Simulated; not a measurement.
**ZrC: density, localisation and related maps**

The calculation's input:

```
crystal:
  lattice:
    - [3.3914762718, 0.0, 0.0]
    - [-1.6957381359, 2.9371046077, 0.0]
    - [0.0, 0.0, 5.290053]
  atoms:
    - { symbol: Zr, position: [0.6666666667, 0.3333333333, 0.75] }
    - { symbol: Zr, position: [0.3333333333, 0.6666666667, 0.25] }
    - { symbol: C, position: [0.0, 0.0, 0.5] }
    - { symbol: C, position: [0.0, 0.0, 0.0] }
hamiltonian:
  xc: hse06
  pseudopotentials: { kind: paw }
kpoints:
  mp_grid: { grid: [6, 6, 4] }
scf:
  occupations: { method: fermi_dirac, width: 0.05 }
output:
  forces: true
  stress: true
  eigenvalues: true
  write_density: true
  write_potential: true
  elf: true
  volumetric_format: npy
relax:
  f_tol: 0.01
  max_steps: 40
  cell: { stress_tol: 0.05 }
```

Below, planes, directions and counts refer to the conventional cell (a = 3.35 Å, b = 3.35 Å, c = 5.29 Å, α = 90.00°, β = 90.00°, γ = 120.00°).

The fields are those of the run's last geometry, not of the input's.

Space group P6₃/mmc; a cell that goes back to a database of computed crystals (as listed there, or changed since), not necessarily the ambient phase.

These are results of Kohn-Sham DFT of a periodic cell, HSE06, built-in PAW, not measurements.

In a PAW calculation such maps are meaningful between the atoms, not at the nuclei.

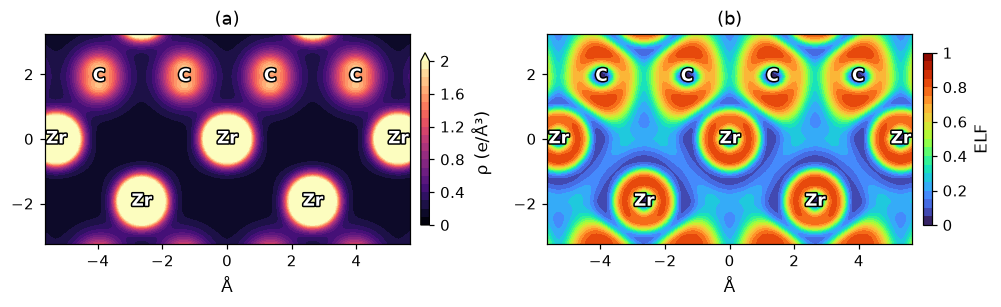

Figure 1. (a) valence pseudo-density; (b) electron localisation function on the (110) plane of the conventional cell.

Question: What do the fields say about this system?

Answer:
- Atoms in the plane: Zr and C.
- Zr–C (2.34 Å): ρ is about 0.45 e/Å³ halfway; the ELF peaks at about 0.80 in the valence shell of C, 0.7 Å from its nucleus, and is about 0.20 at the midpoint: no localised pair shows between them.
- Between the atoms the lowest density in this plane is 0.1 e/Å³.
- The features right at Zr lie inside the PAW spheres, where the map follows smoothed inner orbitals and isn't to be read closely.

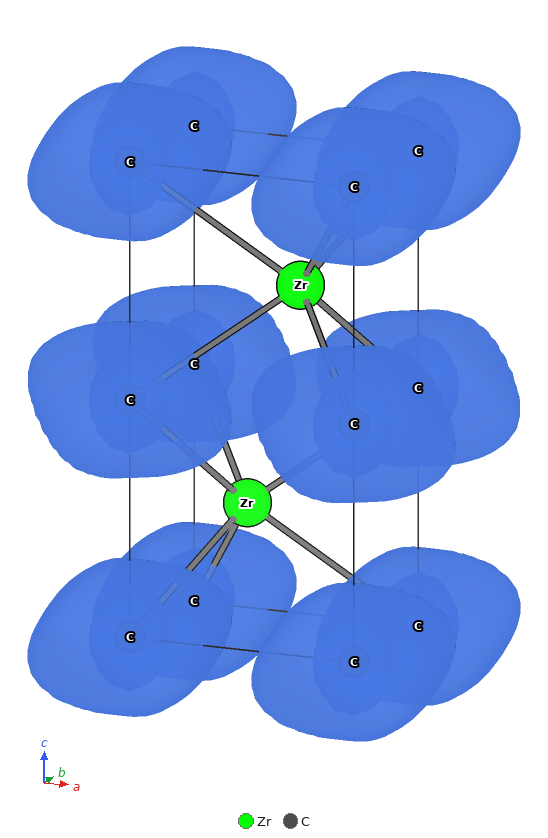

Figure 2. Isosurface of the ELF at 0.65 (blue), seen slightly off an axis. Only the valence region is drawn (cores and ρ < 0.01 e/Å³ removed). Sticks mark near contacts.

Question: Identify the bonds, lone pairs and shells in this picture.

Answer: At this value the surface marks out two regions wrapped around C (the valence shell of each), counted in one cell of 4 atoms. Regions shared between cells count once.

Question: Metal or insulator at this level of theory?

Answer: It is gapless in this calculation (a metal or semimetal).

Timing: the HSE06 cell relaxation behind this (4 atoms in its input) took 2 min of wall time on one NVIDIA H100 GPU, with 2 threads of AMD EPYC 7R13 (Zen 3). The host was shared with other jobs. The program was a development build.
